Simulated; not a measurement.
Run report: Li$_{6}$Cl, single-point calculation

Li$_{6}$Cl (slab, 14 atoms in the cell), computed with DFT PBE+D3(BJ), scalar-relativistic, plane waves, PAW, no spin polarisation.

The structure derives from an entry of the Crystallography Open Database. It belongs to a series of runs on one base structure; here: the whole at its places in the relaxed adsorbed structure. Figures and captions count atoms from 1; the log counts them from 0 in places.

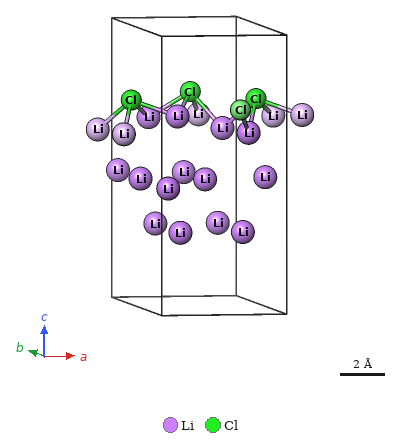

The structure as given in the input (ball-and-stick view of the cell of the calculation, with the vacuum cut short, seen slightly off an axis; neighbours outside the cell are drawn fainter).

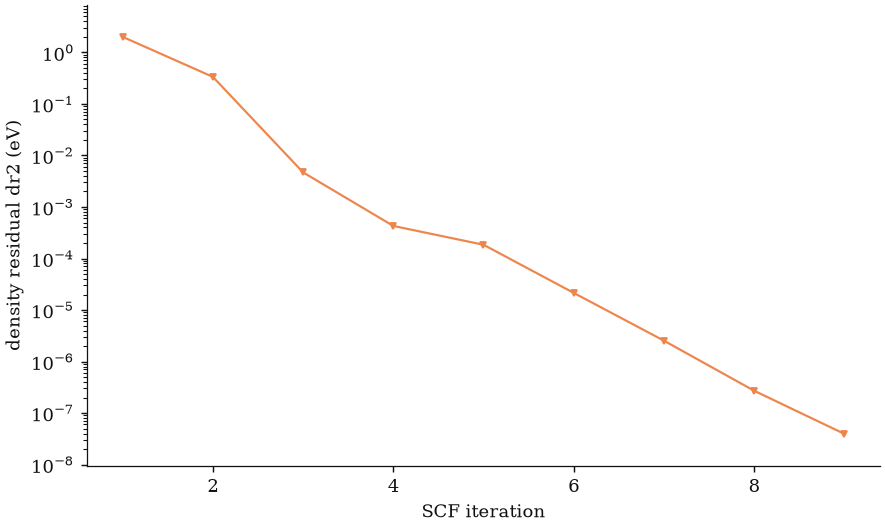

Convergence of the self-consistent field: density residual dr2 against the SCF iteration. The residual falls at every step.

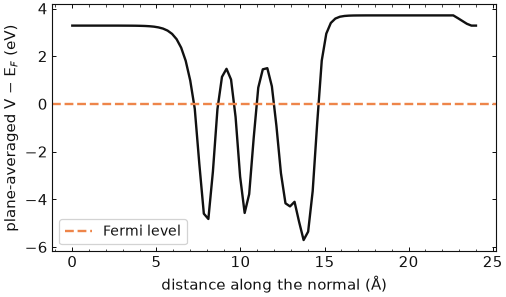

Plane average of the electrostatic potential energy of an electron across the cell, from the Fermi level. The vacuum level lies 3.71 eV above the Fermi level on the upper side and 3.28 eV on the lower.

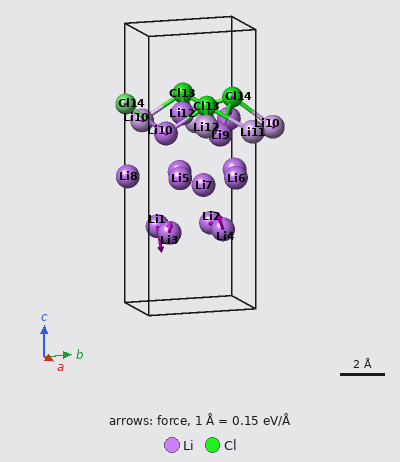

Forces on the atoms as pink arrows (ball-and-stick view of the cell of the calculation, with the vacuum cut short, seen slightly off an axis; neighbours outside the cell are drawn fainter; atoms are numbered from 1 in the order of the input); the smallest are left out. The largest act on Li1 (0.19 eV/Å); Li4 (0.13 eV/Å); Li3 (0.08 eV/Å). The geometry is not a stationary point of this energy.

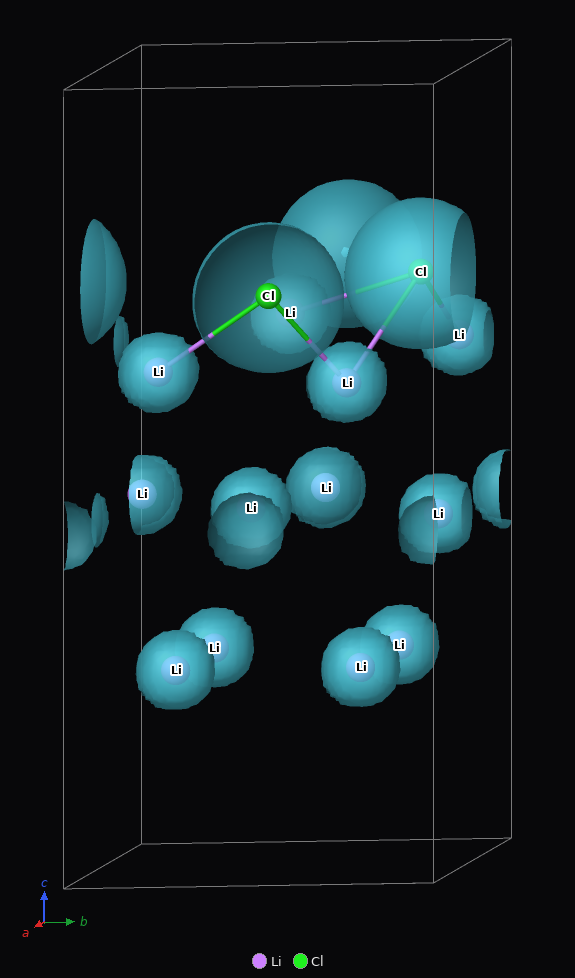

Isosurface of the valence electron density at 0.3 e/Å³ (cyan), seen slightly off an axis. Sticks mark near contacts. At this value the density breaks into separate islands; it holds about 70 % of the electrons treated as valence (semicore included). It is pinched off along the Li–Cl (2.26 Å), Li–Cl (2.32 Å) and Li–Cl (2.47 Å) contacts. On the grid the lowest density along these lines, outside the cores, is 0.24 e/Å³ (Li–Cl, 2.26 Å), 0.21 e/Å³ (Li–Cl, 2.32 Å) and 0.12 e/Å³ (Li–Cl, 2.47 Å). The plotted fields are those of the smooth pseudo-waves, so they aren't physical inside the PAW spheres.

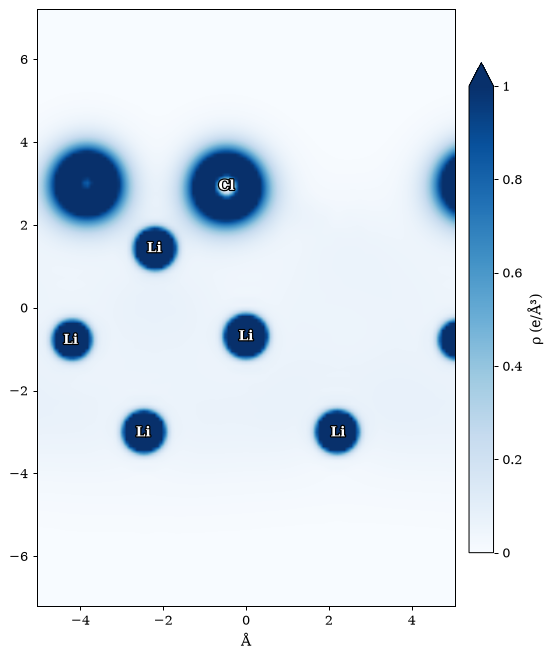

Valence electron density on the (110) plane of the calculation cell, a cut from vacuum to vacuum. The plane passes through Li and Cl nuclei. Li–Cl (2.30 Å): ρ is about 0.37 e/Å³ halfway. The density dies away to nearly zero in the vacuum.

The input that produced these results follows, with the program's output.

Input file
```yaml
crystal:
  lattice:
    - [5.7591582653, 0.0, 0.0]
    - [-1.9197194218, 5.4297864845, 0.0]
    - [0.0, 0.0, 24.2721330327]
  atoms:
    - { symbol: Li, position: [0.25, 0.25, 0.3295960841] }
    - { symbol: Li, position: [0.25, 0.75, 0.3295960841] }
    - { symbol: Li, position: [0.75, 0.25, 0.3295960841] }
    - { symbol: Li, position: [0.75, 0.75, 0.3295960841] }
    - { symbol: Li, position: [0.5091909833, 0.403294588, 0.4261938084] }
    - { symbol: Li, position: [0.5449428032, -0.0825813276, 0.4216129578] }
    - { symbol: Li, position: [0.0324800827, 0.504790755, 0.4252373038] }
    - { symbol: Li, position: [0.0569010744, 0.0140459159, 0.4235395554] }
    - { symbol: Li, position: [0.775248161, 0.7178710958, 0.5128789947] }
    - { symbol: Li, position: [0.7800587406, 0.2095123802, 0.5217467461] }
    - { symbol: Li, position: [0.2615896186, 0.9142344049, 0.5282382464] }
    - { symbol: Li, position: [0.3142518588, 0.4685480204, 0.5452479806] }
    - { symbol: Cl, position: [0.9757050516, 0.5484289257, 0.5748278833] }
    - { symbol: Cl, position: [1.5813494667, 0.8777370441, 0.5779350926] }
basis:
  ecutwfc: 420
kpoints:
  mp_grid: { grid: [4, 4, 1] }
hamiltonian:
  xc: pbe
  dispersion: d3bj
scf:
  occupations: { method: gaussian, width: 0.1 }
output:
  forces: true
  eigenvalues: true
  write_density: true
  volumetric_format: npy
efield:
  axis: 3
  dipole_correction: true
  ramp_width: 0.04
```

Launched with:
```bash
dft run input.yaml --threads 2 --pin off --max-ram 5120MiB --backend cpu --events-out ev --progress --plain --runs-dir out
```

Output
```
Engine: dft, aarch64-unknown-linux-gnu
Pseudopotentials: kind: paw
Pseudopotential: Li, paw, valence charge 3, recommended cutoff 420 eV (normal), Li.paw
Pseudopotential: Cl, paw, valence charge 7, recommended cutoff 420 eV (normal), Cl.paw
Functional definition: PBE
  parameter kappa = 0.804
  parameter beta = 0.06672455060314922
  exchange = pbe_x(kappa = kappa, mu = beta*pi^2/3)
  correlation = pbe_c(beta = beta)
Crystal: 14 atoms, lattice volume = 759.014 Å³
Basis set: ecut = 420 eV, 14877 PW (Γ), exchange–correlation on 80×80×360 points (8 copies of the dense FFT grid, shifted against one another)
Bands: 39, of which v1, the nominal top of the filled ones, is band 25 counted from 1 (24 counted from 0)
Symmetry: 1 space group operations
Space group: P1 (ITA 1), of the structure as read, at distance tolerance 9.1e-5 Å
k-points: 10 of 16 (time reversal used)
Non-local potential: Li, projectors of the file, l = 0: 3, l = 1: 2, l = 2: 1
Non-local potential: Cl, projectors of the file, l = 0: 2, l = 1: 2, l = 2: 2
PAW form: soft (Blöchl's): semilocal exchange-correlation on the pseudo side does not see the compensation charge
PAW one-centre angular grid: Li, 110 points (default); XC on 64 Gauss nodes
PAW one-centre angular grid: Cl, 110 points (default); XC on 64 Gauss nodes
Initial density: superposition of atomic densities (neutral atoms: chi_scale 0, normalization atom), corrected by the library's trained network
Initial wavefunctions: pseudopotential atomic-orbital guess
Functional: x = pbe(κ = 0.804, μ = 0.2195149727645171), c = pbe(β = 0.06672455060314922)
SCF iter   1: F=—  HF=-4622.109099 eV  |F-HF|=—  |Δ(HF+E_count)|=         —  Δρ=2.87e-3  dr2=2.01e0  ethr=1.77e-3  p=-0.227 e·Å  D=-5.40e-2 V/Å  ΔV_dip=1.31 eV  dr2_dipole=7.37e-1  V_vac-E_F(+/−)=4.25/2.94 eV  ⟨swp⟩=13.1  Hψ=2723  notcnv=0  defer=9
efield: sawtooth ramp at fractional position 0.9338 (placed from the atoms, in the widest stretch of the axis that holds none; the zero of the levels goes with the place), width 0.0400; the density the first Hamiltonian is built on has a dipole p = -0.227 e·Å; the dipole correction subtracts the counter field D = -5.40e-2 V/Å, which shifts the + side's vacuum level by +1.31 eV against the − side's; the planar-averaged density in the ramp window peaks in size at 7.6e-6 e/Å³
preconditioner: auto → LDOS  [insulator: Δε(μ)=0.135 eV  Ē_g=5.727 eV  σ=0.100 eV  W_gap=0.65  n_scr=66 (ndim 8)  ℏωp=6.3 eV  f_vac=0.588  D(μ)=4.33/eV (n_scr^D=6)  ε∞_Penn≈2.2  β→1.0]
SCF iter   2: F=—  HF=-4621.988454 eV  |F-HF|=—  |Δ(HF+E_count)|=   1.21e-1  Δρ=1.85e-3  dr2=3.36e-1  ethr=1.77e-3  p=-0.071 e·Å  D=-1.69e-2 V/Å  ΔV_dip=0.41 eV  dr2_dipole=7.53e-2  V_vac-E_F(+/−)=3.62/3.21 eV  ⟨swp⟩=2.0  Hψ=503  notcnv=0  defer=64
SCF iter   3: F=—  HF=-4621.965564 eV  |F-HF|=—  |Δ(HF+E_count)|=   2.29e-2  Δρ=3.69e-4  dr2=4.70e-3  ethr=6.73e-4  p=-0.090 e·Å  D=-2.14e-2 V/Å  ΔV_dip=0.52 eV  dr2_dipole=1.24e-3  V_vac-E_F(+/−)=3.73/3.21 eV  ⟨swp⟩=1.8  Hψ=345  notcnv=0  defer=64
SCF iter   4: F=—  HF=-4621.966240 eV  |F-HF|=—  |Δ(HF+E_count)|=   6.76e-4  Δρ=1.42e-4  dr2=4.29e-4  ethr=9.39e-6  p=-0.082 e·Å  D=-1.96e-2 V/Å  ΔV_dip=0.47 eV  dr2_dipole=9.52e-5  V_vac-E_F(+/−)=3.73/3.25 eV  ⟨swp⟩=2.0  Hψ=456  notcnv=0  defer=64
SCF iter   5: F=—  HF=-4621.966374 eV  |F-HF|=—  |Δ(HF+E_count)|=   1.34e-4  Δρ=1.05e-4  dr2=1.85e-4  ethr=8.57e-7  p=-0.075 e·Å  D=-1.78e-2 V/Å  ΔV_dip=0.43 eV  dr2_dipole=4.71e-7  V_vac-E_F(+/−)=3.70/3.27 eV  ⟨swp⟩=2.0  Hψ=458  notcnv=0  defer=64
SCF iter   6: F=—  HF=-4621.966344 eV  |F-HF|=—  |Δ(HF+E_count)|=   2.96e-5  Δρ=3.27e-5  dr2=2.15e-5  ethr=3.69e-7  p=-0.075 e·Å  D=-1.80e-2 V/Å  ΔV_dip=0.44 eV  dr2_dipole=3.92e-7  V_vac-E_F(+/−)=3.71/3.28 eV  ⟨swp⟩=2.0  Hψ=450  notcnv=0  defer=64
SCF iter   7: F=—  HF=-4621.966398 eV  |F-HF|=—  |Δ(HF+E_count)|=   5.45e-5  Δρ=1.23e-5  dr2=2.54e-6  ethr=4.30e-8  p=-0.074 e·Å  D=-1.77e-2 V/Å  ΔV_dip=0.43 eV  dr2_dipole=1.25e-9  V_vac-E_F(+/−)=3.71/3.28 eV  ⟨swp⟩=2.0  Hψ=497  notcnv=0  defer=64
SCF iter   8: F=—  HF=-4621.966399 eV  |F-HF|=—  |Δ(HF+E_count)|=   7.22e-7  Δρ=4.28e-6  dr2=2.71e-7  ethr=5.08e-9  p=-0.074 e·Å  D=-1.77e-2 V/Å  ΔV_dip=0.43 eV  dr2_dipole=2.30e-9  V_vac-E_F(+/−)=3.71/3.28 eV  ⟨swp⟩=2.0  Hψ=457  notcnv=0  defer=64
SCF iter   9: F=-4621.966399 eV  HF=-4621.966399 eV  |F-HF|=3.08e-8  |Δ(HF+E_count)|=   2.49e-7  Δρ=1.66e-6  dr2=3.94e-8  ethr=2.00e-10  p=-0.074 e·Å  D=-1.76e-2 V/Å  ΔV_dip=0.43 eV  dr2_dipole=1.21e-10  V_vac-E_F(+/−)=3.71/3.28 eV  ⟨swp⟩=19.6  Hψ=2035  notcnv=0
SCF 1 converged in 9 iterations: F = -4621.966399 eV  dr2 = 3.94e-8
  greatest PAW one-centre occupation: 1.000 electrons in one spin orbital (limit 2), on the Li atom at site 8 (counted from 0), in its partial waves of l = 0
SCF converged after 9 iterations
Free energy (F): -4621.966399 eV
Harris-Foulkes:  -4621.966399 eV  (|F-HF|=3.08e-8)
Internal energy: -4621.942581 eV  (E = F + TS)
E sigma→0 (E₀):  -4621.954490 eV
Entropy (-TS):   -0.023818 eV (-1.701 meV/atom)
Fermi energy:    -1.414492 eV
Dipole field:    D = -0.017633 V/Å  (p = -0.073963 e·Å, saw-weighted, corrected)
Work function:   Φ+ = 3.7128 eV   Φ− = 3.2848 eV
Levels:          The Fermi level and band energies are counted from a zero that moves with the ramp; work functions are not
--- Per-component energies (eV) ---
  E_band       = -1336.180367
  E_kinetic    = 582.813634
  E_local      = -15135.055349  (includes V_loc(G=0)·N_el)
  E_nonlocal   = -341.251116
  E_hartree    = 7053.072461
  E_xc         = -338.053781
  E_vxc        = -403.455358  (∫ρ·V_xc dr)
  E_paw        = -1571.028780  (= ΣΔE_a)
  E_vpaw       = -145.711017  (= ΣTr[D̂ρ^β])
  E_aug_tail   = 0.000355  (compensation charges beyond the density's cutoff)
  E_efield     = 0.000652  (sawtooth field / dipole correction)
  E_vefield    = 0.322425  (∫n·V_field dr)
  E_ewald      = 5129.537208
  E_disp       = -1.977865  (pairwise vdW)
  E_smearing   = -0.023818  (= −TS)
  E_closure    = 0.000000  (closes the sum)
  Σ components = -4621.966399   (vs F -4621.966399, Δ=0.00e0)
--- Forces (eV/Å), atoms counted from 1 ---
  atom   1  Li     0.00054139     0.02862681    -0.18873981
  atom   2  Li    -0.03173353     0.00611094    -0.01927089
  atom   3  Li     0.00229414     0.00629371     0.08171466
  atom   4  Li     0.02287131    -0.04290604     0.11901244
  atom   5  Li     0.00104837     0.00231259     0.00602360
  atom   6  Li     0.00448209     0.00415132     0.00369621
  atom   7  Li    -0.00680674    -0.00074268    -0.00263473
  atom   8  Li    -0.00072640    -0.00491221     0.00549432
  atom   9  Li    -0.00996476     0.00080470     0.00088844
  atom  10  Li     0.00775685     0.01429027    -0.00935303
  atom  11  Li     0.01077264    -0.00255564     0.00345756
  atom  12  Li    -0.00576731     0.00885042    -0.00536276
  atom  13  Cl    -0.00495184    -0.00947171     0.00461107
  atom  14  Cl     0.01018893    -0.01085864     0.00045443
  max |Σ_I F_I| component: 8.49e-6 eV/Å
--- Band table (eV; the first three rows and the last of 10) ---
  k-point 0: bands = ["-48.9152", "-48.6028", "-48.3323", "-48.2745", "-48.2628", "-48.2551", "-48.2493", "-48.1980", "-47.9290", "-47.8124", "-47.6970", "-47.6623", "-18.3620", "-17.9715", "-7.3835", "-7.0781", "-6.7882", "-6.4042", "-6.2903", "-5.9623", "-4.6495", "-3.2869", "-1.6785", "-1.4712", "-1.4309", "-1.1389", "-1.0962", "-0.6047", "-0.5232", "-0.2770", "0.7906", "1.1611", "1.5398", "1.5421", "2.0353", "2.0966", "2.3991", "2.5307", "2.7857"]
  k-point 1: bands = ["-48.9152", "-48.6029", "-48.3320", "-48.2727", "-48.2643", "-48.2551", "-48.2495", "-48.1983", "-47.9289", "-47.8123", "-47.6972", "-47.6623", "-18.3381", "-17.9974", "-7.3940", "-7.0367", "-6.7651", "-6.4310", "-6.4150", "-5.9020", "-4.4255", "-3.0573", "-2.6533", "-1.5823", "-1.4817", "-1.2294", "-0.9119", "-0.7076", "-0.1000", "0.0613", "0.7114", "1.0450", "1.8195", "1.8694", "2.1073", "2.2021", "2.4951", "2.7011", "2.7779"]
  k-point 2: bands = ["-48.9151", "-48.6029", "-48.3318", "-48.2687", "-48.2681", "-48.2550", "-48.2497", "-48.1986", "-47.9289", "-47.8121", "-47.6974", "-47.6624", "-18.3099", "-18.0277", "-7.4290", "-6.8799", "-6.7370", "-6.6554", "-6.4290", "-5.8484", "-3.7856", "-3.7295", "-2.5245", "-2.2273", "-1.4524", "-1.2511", "-0.7262", "-0.3596", "-0.1574", "0.0150", "0.9368", "1.0670", "1.2150", "2.2934", "2.5467", "2.6634", "2.7599", "2.7897", "2.8269"]
  k-point 9: bands = ["-48.9151", "-48.6029", "-48.3318", "-48.2684", "-48.2644", "-48.2585", "-48.2498", "-48.1991", "-47.9288", "-47.8120", "-47.6975", "-47.6625", "-18.2242", "-18.1182", "-7.5121", "-7.2353", "-6.6673", "-6.5132", "-6.1570", "-5.7581", "-3.4978", "-3.4098", "-2.2935", "-2.2787", "-2.1463", "-1.8356", "-1.0399", "-0.8180", "-0.2248", "0.0762", "0.8841", "1.0184", "1.5905", "2.4908", "2.6121", "2.6325", "2.8824", "3.0848", "3.1954"]
```

Results in brief

| quantity | value |
| --- | --- |
| outcome | converged |
| electrons treated | 50 |
| free energy | −4621.9664 eV |
| work function, top face | 3.71 eV |
| work function, bottom face | 3.28 eV |
| Fermi energy | −1.414 eV |
| gap on the k-point mesh | none (metallic) |
| work function (upper face) | 3.71 eV |
| largest force (length of the vector) | 0.191 eV/Å |
| hardware | 2 threads of Arm Neoverse V2, 24 GiB of memory available, shared host |
| wall time | 11 s (CPU time 21 s) |
| peak memory | 0.85 GiB |
